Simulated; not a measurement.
The input:

```
crystal:
  lattice:
    - [-1.8925, 1.8925, 4.757]
    - [1.8925, -1.8925, 4.757]
    - [1.8925, 1.8925, -4.757]
  atoms:
    - { symbol: Ti, position: [0.0, 0.0, 0.0] }
    - { symbol: Ti, position: [0.75, 0.25, 0.5] }
    - { symbol: O, position: [0.2066, 0.2066, 0.0] }
    - { symbol: O, position: [0.9566, 0.4566, 0.5] }
    - { symbol: O, position: [0.5434, 0.0434, 0.5] }
    - { symbol: O, position: [0.7934, 0.7934, 0.0] }
kpoints:
  mp_grid: { grid: [13, 13, 13] }
  band_path:
    path:
      - [0.0, 0.0, 0.0]
      - [0.0, 0.0, 0.5]
      - [0.25, 0.25, 0.25]
      - [0.0, 0.5, 0.0]
      - [0.0, 0.0, 0.0]
      - [0.5, 0.5, -0.5]
      - [0.289568126, 0.710431874, -0.289568126]
      - [-0.289568126, 0.289568126, 0.289568126]
      - [0.0, 0.0, 0.0]
    npoints: 14
scf:
  occupations: { method: fermi_dirac, width: 0.08 }
hamiltonian:
  xc: pbe
  pseudopotentials: { kind: all_electron, lapw: { basis_error: 0.001 } }
output:
  forces: true
  stress: true
  eigenvalues: true
  populations: true
  dos: { projected: true, de: 0.2, e_range: [-14, 8] }
```

Launched with:
```bash
dft run input.yaml --threads 2 --pin off --max-ram 6144MiB --backend cpu --events-out ev --progress --plain --runs-dir out
```

Predict the main features of the band structure and density of states. The path is Γ–X–P–N–Γ–M–S–S0–Γ.

The material is gapped. The gap along this path is 2.16 eV and indirect, from the valence-band top between Γ and X to the conduction-band bottom at Γ; the smallest direct gap is 2.46 eV, between Γ and M. The top valence band spans 0.8 eV and the lowest conduction band 1.4 eV. The direct gaps are 2.60 eV at Γ, 3.89 eV at N and 2.60 eV at M. By projected weight, the top eV of the valence band is O almost alone; the bottom eV of the conduction band is Ti almost alone.

The atoms aren't at rest in this cell (largest force 0.3 eV/Å), so the relaxed material can differ. The cell is at 6 GPa in this functional.

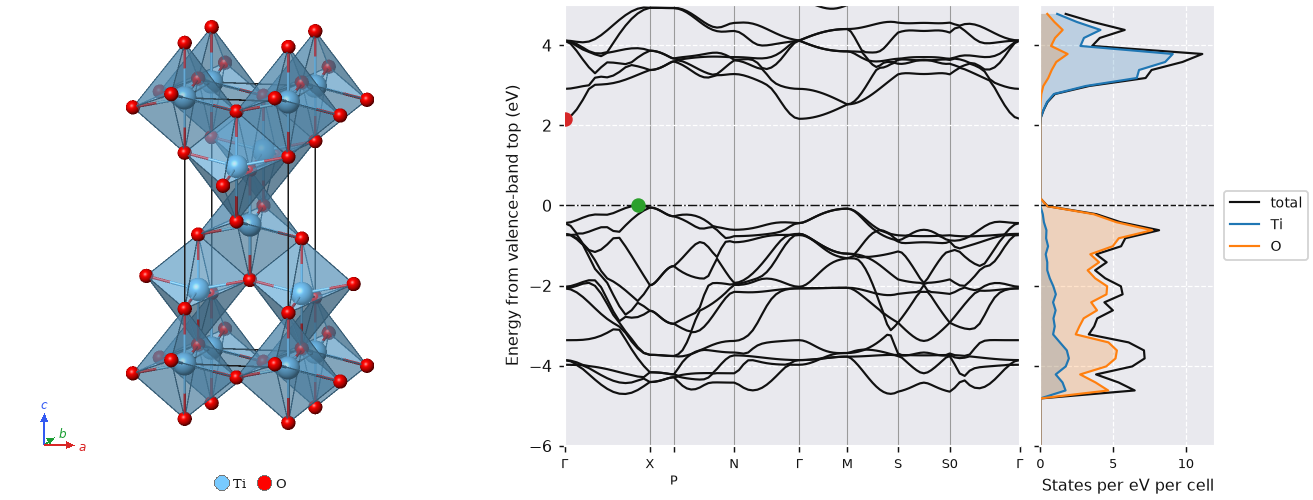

Band structure and density of states, beside the structure. Energies are counted from the top of the valence band. The path runs straight from each named point to the next. The partial curves are projected on atomic shells.

Time and hardware: the run behind this (6 atoms in its input) took 3.2 min of wall time on 2 threads of Arm Neoverse V2, with a peak memory of 2 GiB. The host was shared, so the time is rough. The program was a development build.
